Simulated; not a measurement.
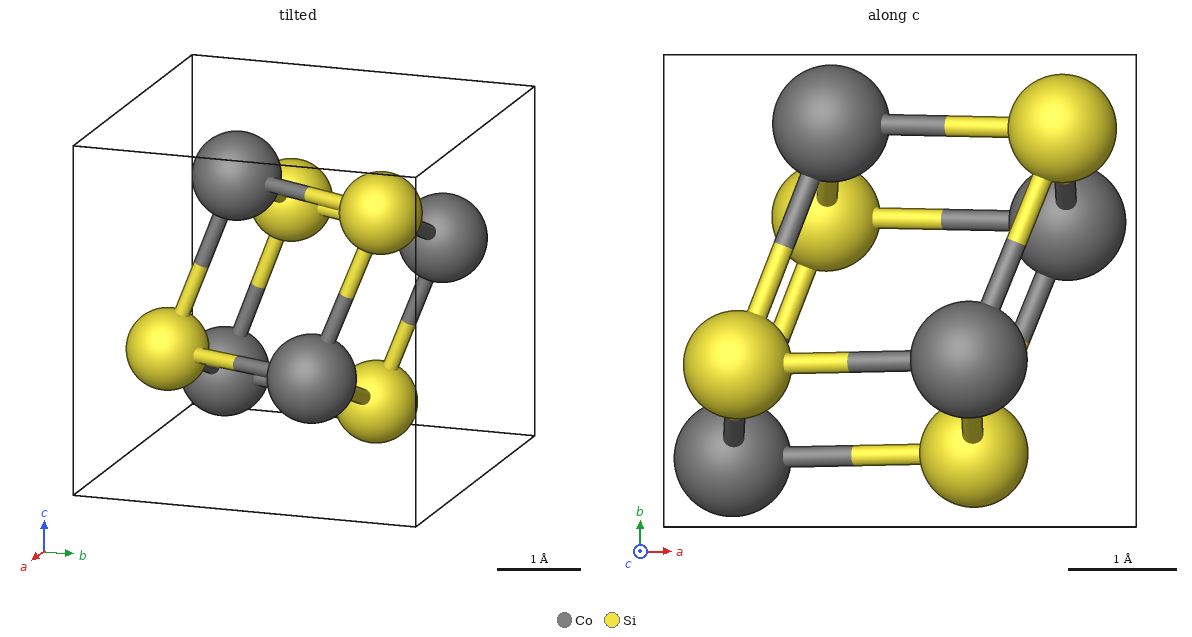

Ball-and-stick drawing of the structure, looking slightly off an axis and along the c axis. Lines trace the edges of the conventional unit cell. Cell: a = 4.38 Å, b = 4.38 Å, c = 4.38 Å, α = 90.00°, β = 90.00°, γ = 90.00°.

The model was built from a structure as deposited in the Crystallography Open Database. Earlier steps of the study may have refined or changed the cell and positions. It was the input of a calculation with the program.

> In words:

Formula: CoSi. Symmetry: P2_13 (No. 198), primitive cubic lattice. The cell comprises 4 formula units: 4 Co, 4 Si. Each Co atom is coordinated by seven Si at about 2.3 to 2.4 Å. Every Si atom has seven Co at about 2.3 to 2.4 Å as neighbours. Some metal-metal contacts may not be counted. The bonds build a three-dimensional framework.

Theory: DFT r2SCAN, scalar-relativistic, plane waves, PAW. Numerical settings: a basis cut at 500 eV, an 8×8×8 grid in reciprocal space, Gaussian smearing of 0.1 eV, no spin polarisation (a spin-restricted run, not always the ground state).

> Does it come out as a metal, or with a gap?

No gap: in this calculation bands cross the Fermi level.

> What are the atomic charges by Bader's partition?

Co -0.50 e; Si +0.50 e.

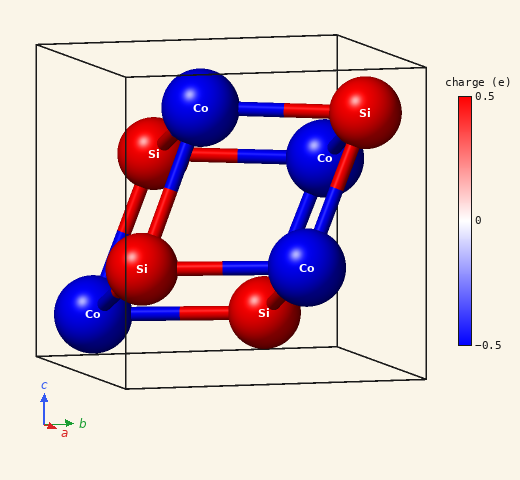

The atoms coloured by those charges. The run's cell of 8 atoms is drawn.

> Is the structure in equilibrium?

Yes. All forces vanish to within 0.01 eV/Å. The pressure is 0.0 GPa, close to zero.

A run of the r2SCAN single point behind this (8 atoms in its input) took 2.8 min of wall time on 2 threads of Arm Neoverse V2, with a peak memory of 0.81 GiB. Launch command: `dft run input.yaml --threads 2 --pin off --max-ram 5120MiB --backend cpu --events-out ev --progress --plain --runs-dir out`. The host was shared, and the program was a development build.
